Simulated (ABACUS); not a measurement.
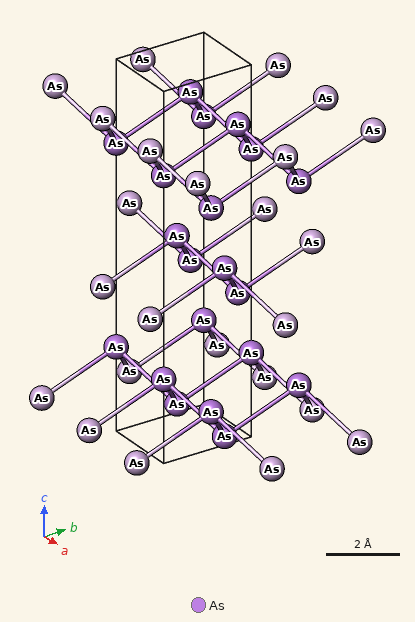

**Figure 1.** The structure (ball-and-stick view of the cell 3 times as large as that of the calculation, set on its symmetry axes, repeated 2 × 1 × 1, seen slightly off an axis; neighbours outside the cell are drawn fainter). Near neighbours in the crystal (not all of them lie inside the picture): As has 3 As at 2.51 Å.

# Electronic-structure run of As

The run: band-structure run of As (R-3m, 2 atoms in the cell). Method and program: Kohn-Sham DFT of a periodic cell, LDA, PseudoDojo NC SR 0.4.1 LDA standard, no spin polarisation (ABACUS 3.10.1).

The structure derives from an entry of the Crystallography Open Database. It belongs to a series of runs on one base structure; here: bands on the converged density.

**Input**
```
INPUT_PARAMETERS
suffix              As
calculation         nscf
basis_type          pw
pseudo_dir          ./
symmetry            -1
dft_functional      pz
ecutwfc             81.0
pseudo_rcut         10
nspin               1
nbands              25
ks_solver           dav
smearing_method     fd
smearing_sigma      0.00367493
scf_thr             1e-08
scf_nmax            100
mixing_type         broyden
mixing_beta         0.7
init_chg            file
pw_diag_thr         1e-07
out_band            1
kpar                4
```

**File STRU**
```
ATOMIC_SPECIES
As 74.9216 As.upf

LATTICE_CONSTANT
1.8897261246

LATTICE_VECTORS
1.8807969000 1.0858785965 3.5140619933
-1.8807969000 1.0858785965 3.5140619933
0.0000000000 -2.1717571930 3.5140619933

ATOMIC_POSITIONS
Direct

As
0.0
2
0.2260000000 0.2260000000 0.2260000000 1 1 1
0.7740000000 0.7740000000 0.7740000000 1 1 1
```

**File KPT**
```
K_POINTS
13
Line
0.00000000 0.00000000 0.00000000 10 // G
0.50000000 0.00000000 0.00000000 10 // L
0.50000000 0.23032459 -0.23032459 1 // B1
0.76967541 0.50000000 0.23032459 10 // B
0.50000000 0.50000000 0.50000000 10 // Z
0.00000000 0.00000000 0.00000000 10 // G
0.36516229 0.00000000 -0.36516229 1 // X
0.63483771 0.36516229 0.00000000 10 // Q
0.50000000 0.50000000 0.00000000 10 // F
0.63483771 0.63483771 0.23032459 10 // P1
0.50000000 0.50000000 0.50000000 1 // Z
0.50000000 0.00000000 0.00000000 10 // L
0.76967541 0.36516229 0.36516229 1 // P
```

Command:
```bash
OMP_NUM_THREADS=1 mpirun -np 4 abacus > log
```

**Log**
```
ABACUS v3.10.1

               Atomic-orbital Based Ab-initio Computation at UStc

 ------------------------------------------------------------------------------------

 READING GENERAL INFORMATION
                           global_out_dir = OUT.As/
                           global_in_card = INPUT
                               pseudo_dir = ./
                              orbital_dir =
                                    DSIZE = 4
                                    GSIZE = 1

 READING UNITCELL INFORMATION
                                    ntype = 1
                  lattice constant (Bohr) = 1.88973
              lattice constant (Angstrom) = 1

 READING ATOM TYPE 1
                               atom label = As
                      L=0, number of zeta = 1
                      L=1, number of zeta = 1
                      L=2, number of zeta = 1
             number of atom for this type = 2

                        TOTAL ATOM NUMBER = 2
DIRECT COORDINATES
    atom                   x                   y                   z     mag                  vx                  vy                  vz
taud_As1            0.2260000000        0.2260000000        0.2260000000  0.0000        0.0000000000        0.0000000000        0.0000000000
taud_As2            0.7740000000        0.7740000000        0.7740000000  0.0000        0.0000000000        0.0000000000        0.0000000000

                          Volume (Bohr^3) = 290.59
                             Volume (A^3) = 43.0609

 Lattice vectors: (Cartesian coordinate: in unit of a_0)
              +1.8808            +1.08588            +3.51406
              -1.8808            +1.08588            +3.51406
                   +0            -2.17176            +3.51406
 Reciprocal vectors: (Cartesian coordinate: in unit of 2 pi/a_0)
            +0.265845           +0.153486           +0.094857
            -0.265845           +0.153486           +0.094857
                   +0           -0.306971           +0.094857
 The esolver type has been set to : ksdft_pw

                PAO radial cut off (Bohr) = 10

 Read in pseudopotential file is As.upf
                     pseudopotential type = NC
          exchange-correlation functional = SLAPWNOGXNOGC
                 nonlocal core correction = 1
                        valence electrons = 15
                                     lmax = 2
                           number of zeta = 3
                     number of projectors = 6
                           L of projector = 0
                           L of projector = 0
                           L of projector = 1
                           L of projector = 1
                           L of projector = 2
                           L of projector = 2
 XC functional updated to : pz
          exchange-correlation functional = PZ
     initial pseudo atomic orbital number = 18

 SETUP THE ELECTRONS NUMBER
            electron number of element As = 15
      total electron number of element As = 30
            AUTOSET number of electrons:  = 30
                           occupied bands = 15
                                   NBANDS = 25
                                   NLOCAL = 18

%%%%%%%%%%%%%%%%%%%%%%%%%%%%%%%%%%%%%%%%%%%%%%%%%%%%%%%%%%%%%%%%%%%%%%%%%%%%%%%%%%%%%%%%%%%%%%%%%%%%%%%%%%
 Warning: the number of valence electrons in pseudopotential > 5 for As: [Ar] 3d10 4s2 4p3
 Pseudopotentials with additional electrons can yield (more) accurate outcomes, but may be less efficient.
 If you're confident that your chosen pseudopotential is appropriate, you can safely ignore this warning.
%%%%%%%%%%%%%%%%%%%%%%%%%%%%%%%%%%%%%%%%%%%%%%%%%%%%%%%%%%%%%%%%%%%%%%%%%%%%%%%%%%%%%%%%%%%%%%%%%%%%%%%%%%

 SETUP THE PLANE WAVE BASIS
 energy cutoff for charge/potential (unit:Ry) = 324
            fft grid for charge/potential = [ 45, 45, 45 ]
                        fft grid division = [ 1, 1, 1 ]
        big fft grid for charge/potential = [ 45, 45, 45 ]
                                     nbxx = 91125
                                     nrxx = 91125

 SETUP PLANE WAVES FOR CHARGE/POTENTIAL
                    number of plane waves = 28659
                         number of sticks = 1279

 PARALLEL PW FOR CHARGE/POTENTIAL
     PROC   COLUMNS(POT)             PW
        1           1279          28659
 --------------- sum -------------------
        1           1279          28659
                            number of |g| = 2089
                                  max |g| = 29.3001
                                  min |g| = 0

----------- Double Check Mixing Parameters Begin ------------
mixing_type: broyden
mixing_beta: 0.7
mixing_gg0: 1
mixing_gg0_min: 0.1
mixing_ndim: 8
----------- Double Check Mixing Parameters End ------------

 SETUP K-POINTS
                                    nspin = 1
                                   nkstot = 94
K-POINTS DIRECT COORDINATES
 KPOINTS    DIRECT_X    DIRECT_Y    DIRECT_Z  WEIGHT
       1  0.00000000  0.00000000  0.00000000  1.0000
       2  0.05000000  0.00000000  0.00000000  1.0000
       3  0.10000000  0.00000000  0.00000000  1.0000
       4  0.15000000  0.00000000  0.00000000  1.0000
       5  0.20000000  0.00000000  0.00000000  1.0000
       6  0.25000000  0.00000000  0.00000000  1.0000
       7  0.30000000  0.00000000  0.00000000  1.0000
       8  0.35000000  0.00000000  0.00000000  1.0000
       9  0.40000000  0.00000000  0.00000000  1.0000
      10  0.45000000  0.00000000  0.00000000  1.0000
      11  0.50000000  0.00000000  0.00000000  1.0000
      12  0.50000000  0.02303246 -0.02303246  1.0000
      13  0.50000000  0.04606492 -0.04606492  1.0000
      14  0.50000000  0.06909738 -0.06909738  1.0000
      15  0.50000000  0.09212984 -0.09212984  1.0000
      16  0.50000000  0.11516229 -0.11516229  1.0000
      17  0.50000000  0.13819475 -0.13819475  1.0000
      18  0.50000000  0.16122721 -0.16122721  1.0000
      19  0.50000000  0.18425967 -0.18425967  1.0000
      20  0.50000000  0.20729213 -0.20729213  1.0000
      21  0.50000000  0.23032459 -0.23032459  1.0000
      22  0.76967541  0.50000000  0.23032459  1.0000
      23  0.74270787  0.50000000  0.25729213  1.0000
      24  0.71574033  0.50000000  0.28425967  1.0000
      25  0.68877279  0.50000000  0.31122721  1.0000
      26  0.66180525  0.50000000  0.33819475  1.0000
      27  0.63483771  0.50000000  0.36516229  1.0000
      28  0.60787016  0.50000000  0.39212984  1.0000
      29  0.58090262  0.50000000  0.41909738  1.0000
      30  0.55393508  0.50000000  0.44606492  1.0000
[... 64 further k points ...]

           k-point number in this process = 24
       minimum distributed K point number = 23

[... K-POINTS CARTESIAN COORDINATES: 24 rows ...]

[... K-POINTS DIRECT COORDINATES: 24 rows ...]

 SETUP PLANE WAVES FOR WAVE FUNCTIONS
     energy cutoff for wavefunc (unit:Ry) = 81
              fft grid for wave functions = [ 45, 45, 45 ]
                    number of plane waves = 4407
                         number of sticks = 363

 PARALLEL PW FOR WAVE FUNCTIONS
     PROC   COLUMNS(POT)             PW
        1            363           4407
 --------------- sum -------------------
        1            363           4407

 SETUP NONLOCAL PSEUDOPOTENTIALS IN PLANE WAVE BASIS
 As non-local projectors:
 projector 1 L=0
 projector 2 L=0
 projector 3 L=1
 projector 4 L=1
 projector 5 L=2
 projector 6 L=2
      TOTAL NUMBER OF NONLOCAL PROJECTORS = 36

 Init Non-Local PseudoPotential table :
 Init Non-Local-Pseudopotential done.

                                     npwx = 3594

 Make real space PAO into reciprocal space.
       max mesh points in Pseudopotential = 1001
     dq(describe PAO in reciprocal space) = 0.01
                                    max q = 1084

 number of pseudo atomic orbitals for As is 3
WARNING: norm of atomic wavefunction # 3 of atomic type As is 0.999966, renormalized

 -------------------------------------------
 NONSELF-CONSISTENT
 -------------------------------------------
                                 init_chg = file
 try to read charge from file
 Read in the charge density: OUT.As//As-CHARGE-DENSITY.restart

 PW ALGORITHM --------------- ION=   1  ELEC=   1--------------------------------

 k(1/94) Iter steps (avg)=8 threshold=1e-07
 k(2/94) Iter steps (avg)=8 threshold=1e-07
 k(3/94) Iter steps (avg)=8 threshold=1e-07
 k(4/94) Iter steps (avg)=9 threshold=1e-07
 k(5/94) Iter steps (avg)=10 threshold=1e-07
 k(6/94) Iter steps (avg)=11 threshold=1e-07
 k(7/94) Iter steps (avg)=13 threshold=1e-07

 k(8/94) Iter steps (avg)=14 threshold=1e-07

 k(9/94) Iter steps (avg)=21 threshold=1e-07
 k(10/94) Iter steps (avg)=23 threshold=1e-07
 k(11/94) Iter steps (avg)=26 threshold=1e-07
 k(12/94) Iter steps (avg)=11 threshold=1e-07
 k(13/94) Iter steps (avg)=11 threshold=1e-07
 k(14/94) Iter steps (avg)=11 threshold=1e-07
 k(15/94) Iter steps (avg)=11 threshold=1e-07
 k(16/94) Iter steps (avg)=28 threshold=1e-07
 k(17/94) Iter steps (avg)=21 threshold=1e-07
 k(18/94) Iter steps (avg)=13 threshold=1e-07
 k(19/94) Iter steps (avg)=19 threshold=1e-07
 k(20/94) Iter steps (avg)=20 threshold=1e-07
 k(21/94) Iter steps (avg)=11 threshold=1e-07
 k(22/94) Iter steps (avg)=11 threshold=1e-07
 k(23/94) Iter steps (avg)=19 threshold=1e-07
 k(24/94) Iter steps (avg)=15 threshold=1e-07
[... levels at 24 k points of this process ...]

 Density error is 0.00000000000
                          Error Threshold = 1.00000000000e-07
----------------------------------------------------------
     Energy           Rydberg                 eV
----------------------------------------------------------
 E_KohnSham     -423.8058215909      -5766.1740192077
 E_KS(sigma->0) -423.8056722242      -5766.1719869690
 E_Harris       -423.8058215909      -5766.1740192077
 E_band         -34.5065240563       -469.4853453403
 E_one_elec     -211.3487305802      -2875.5470009572
 E_Hartree      120.3272032891       1637.1355891357
 E_xc           -93.4424638353       -1271.3499433195
 E_Ewald        -239.3415317310      -3256.4085995892
 E_entropy(-TS) -0.0002987335        -0.0040644774
 E_descf        0.0000000000         0.0000000000
 E_exx          0.0000000000         0.0000000000
 E_Fermi        0.7751347647         10.5462495181
----------------------------------------------------------

 charge density convergence is achieved
 final etot is -5766.1740192 eV
 EFERMI = 10.546249518 eV

 STATE ENERGY(eV) AND OCCUPATIONS    NSPIN == 1
 1/24 kpoint (Cartesian) = 0.0000 0.0000 0.0000 (3577 pws)
       1       -25.6986      0.0212766
       2       -25.6986      0.0212766
       3       -25.6550      0.0212766
       4       -25.6550      0.0212766
       5       -25.6149      0.0212766
       6       -25.5827      0.0212766
       7       -25.5827      0.0212766
       8       -25.5651      0.0212766
       9       -25.5342      0.0212766
      10       -25.5342      0.0212766
      11       -4.37211      0.0212766
      12        4.78406      0.0212766
      13        8.23461      0.0212766
      14        8.70078      0.0212766
      15        8.70078      0.0212766
      16        12.3131    9.57186e-18
      17        13.5975    6.69096e-29
      18        13.5975    6.69096e-29
      19        17.6500    4.22329e-64
      20        17.6500    4.22328e-64
      21        18.1006    5.15215e-68
      22        19.5471    1.40506e-80
      23        19.6348    2.43246e-81
      24        19.6348    2.43246e-81
      25        19.7300    3.62253e-82

 2/24 kpoint (Cartesian) = 0.013292 0.0076743 0.0047428 (3571 pws)
       1       -25.6984      0.0212766
       2       -25.6979      0.0212766
       3       -25.6547      0.0212766
       4       -25.6544      0.0212766
       5       -25.6148      0.0212766
       6       -25.5830      0.0212766
       7       -25.5827      0.0212766
       8       -25.5656      0.0212766
       9       -25.5348      0.0212766
      10       -25.5346      0.0212766
      11       -4.33865      0.0212766
      12        4.66614      0.0212766
      13        8.25877      0.0212766
      14        8.66376      0.0212766
      15        8.67387      0.0212766
      16        12.3995    1.70121e-18
      17        13.5167    3.36699e-28
      18        13.5771    1.00590e-28
      19        17.3502    1.69507e-61
      20        17.5852    1.54372e-63
      21        17.8339    1.06693e-65
      22        19.7498    2.43907e-82
      23        19.8879    1.53944e-83
      24        19.9932    1.87453e-84
      25        20.2023    2.85932e-86

 3/24 kpoint (Cartesian) = 0.026584 0.015349 0.0094857 (3570 pws)
       1       -25.6977      0.0212766
       2       -25.6957      0.0212766
       3       -25.6539      0.0212766
       4       -25.6527      0.0212766
       5       -25.6144      0.0212766
       6       -25.5841      0.0212766
       7       -25.5827      0.0212766
       8       -25.5672      0.0212766
       9       -25.5365      0.0212766
      10       -25.5356      0.0212766
      11       -4.23846      0.0212766
      12        4.33244      0.0212766
      13        8.25949      0.0212766
      14        8.59851      0.0212766
      15        8.64758      0.0212766
      16        12.5581    7.12671e-20
      17        13.3301    1.40424e-26
      18        13.5026    4.45960e-28
      19        16.8017    9.86215e-57
      20        17.4841    1.16439e-62
      21        17.5250    5.14000e-63
      22        20.2825    5.75531e-87
      23        20.5204    4.93843e-89
      24        20.6790        0.00000
      25        21.2786        0.00000

 4/24 kpoint (Cartesian) = 0.039877 0.023023 0.014229 (3564 pws)
       1       -25.6966      0.0212766
       2       -25.6922      0.0212766
       3       -25.6525      0.0212766
       4       -25.6499      0.0212766
       5       -25.6138      0.0212766
       6       -25.5858      0.0212766
       7       -25.5827      0.0212766
       8       -25.5699      0.0212766
       9       -25.5392      0.0212766
      10       -25.5372      0.0212766
      11       -4.07217      0.0212766
      12        3.83036      0.0212766
      13        8.15400      0.0212766
      14        8.48846      0.0212766
      15        8.77317      0.0212766
      16        12.5269    1.33199e-19
      17        13.1745    3.15509e-25
      18        13.3540    8.71069e-27
      19        16.4513    1.09064e-53
      20        17.2513    1.22597e-60
      21        17.6354    5.65506e-64
      22        21.0574        0.00000
      23        21.3713        0.00000
      24        21.5583        0.00000
      25        22.5524        0.00000

 5/24 kpoint (Cartesian) = 0.053169 0.030697 0.018971 (3560 pws)
       1       -25.6952      0.0212766
       2       -25.6875      0.0212766
       3       -25.6506      0.0212766
       4       -25.6462      0.0212766
       5       -25.6131      0.0212766
       6       -25.5882      0.0212766
       7       -25.5828      0.0212766
       8       -25.5736      0.0212766
       9       -25.5427      0.0212766
      10       -25.5393      0.0212766
      11       -3.84090      0.0212766
      12        3.21346      0.0212766
      13        8.02841      0.0212766
      14        8.36064      0.0212766
      15        8.97318      0.0212766
      16        12.2389    4.22386e-17
      17        12.9879    1.31843e-23
      18        13.1370    6.68200e-25
      19        16.4899    5.03219e-54
      20        17.2053    3.07554e-60
      21        17.9689    7.17510e-67
      22        21.9494        0.00000
      23        22.3624        0.00000
      24        22.5734        0.00000
      25        23.9492        0.00000

 6/24 kpoint (Cartesian) = 0.066461 0.038371 0.023714 (3572 pws)
       1       -25.6935      0.0212766
       2       -25.6818      0.0212766
       3       -25.6483      0.0212766
       4       -25.6418      0.0212766
       5       -25.6122      0.0212766
       6       -25.5912      0.0212766
       7       -25.5834      0.0212766
       8       -25.5780      0.0212766
       9       -25.5465      0.0212766
      10       -25.5418      0.0212766
      11       -3.54658      0.0212766
      12        2.52955      0.0212766
      13        7.93652      0.0212766
      14        8.23081      0.0212766
      15        9.19385      0.0212766
      16        11.8646    7.53836e-14
      17        12.6409    1.36132e-20
      18        12.8843    1.04702e-22
      19        16.8161    7.39363e-57
      20        17.4524    2.19875e-62
      21        18.5094    1.44716e-71
      22        22.7669        0.00000
      23        23.4564        0.00000
      24        23.7168        0.00000
      25        25.4272        0.00000

[... levels at 18 further k points ...]

 --------------------------------------------
 !FINAL_ETOT_IS -5766.174019207737 eV
 --------------------------------------------

 Output bands in file: OUT.As/BANDS_1.dat
```

**Key numbers**

- outcome: converged
- space group (tolerance 0.01 Å): R-3m (166)
- electrons treated: 30
- Fermi energy of the self-consistent step: 10.686 eV
- hardware: 4 threads of AMD EPYC (Zen 4), 16 GiB of memory available, shared host
- wall time: 7.3 s (CPU time 29 s)
- peak memory: 0.44 GiB
